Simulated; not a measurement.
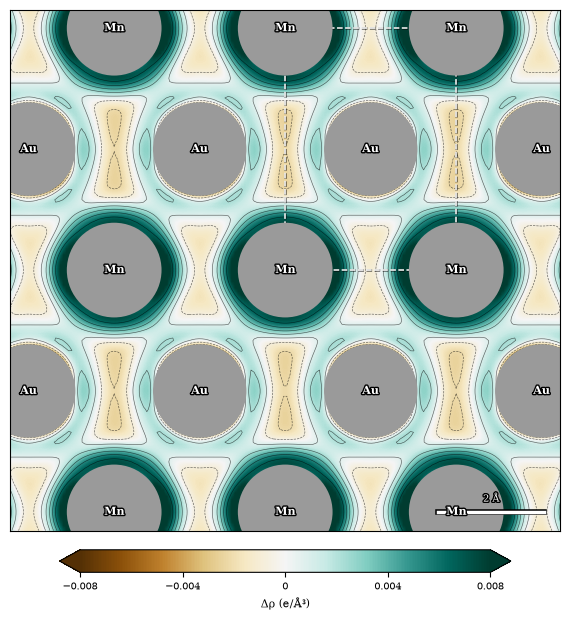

MnAu: difference of two self-consistent densities at the same geometry, ρ(LDA) − ρ(PBE), on the (011) plane of the conventional cell. Grey discs cover the cores, where the PAW densities can't be compared. Cores are masked to 0.9 Å (Mn) and 0.9 Å (Au).

Space group Pm-3m; spin-polarised. Spin-orbit coupling, left out here, splits and shifts the levels of such heavy elements, by tenths of an eV up to several eV. The cell comes from a database of computed structures, not from a measurement.

Both runs: unnamed code, scalar-relativistic, plane waves and PAW, same cutoff, k-points and PAW files (made with PBE).

**What differs between the two levels of theory?**

Against PBE, and outside the masked cores, the largest gain lies at the edge of the masked core of Mn, and the largest loss, 0.003 e/Å³, lies 1.7 Å from a gold nucleus and 1.9 Å from a manganese one.
- Bader charges are Mn +0.88 and Au −0.88 e with PBE and Mn +0.81 and Au −0.81 e with LDA. Among metals such charges hang on how the charge between the atoms is shared out.
- At this volume the pressure is 1 GPa with PBE and −11 GPa with LDA.
- The integrated |spin density| goes from 4.3 to 4.1 μB in the cell of the calculation, and part of the map comes from this change.

Two timed runs behind this (inputs of 2 atoms) took 15 s of wall time each, on 2 threads of Arm Neoverse N1. Launch command: `dft run input.yaml --threads 2 --pin off --max-ram 4096MiB --backend cpu --events-out ev --progress --plain --runs-dir out`. The hosts were shared, and the program was a development build.
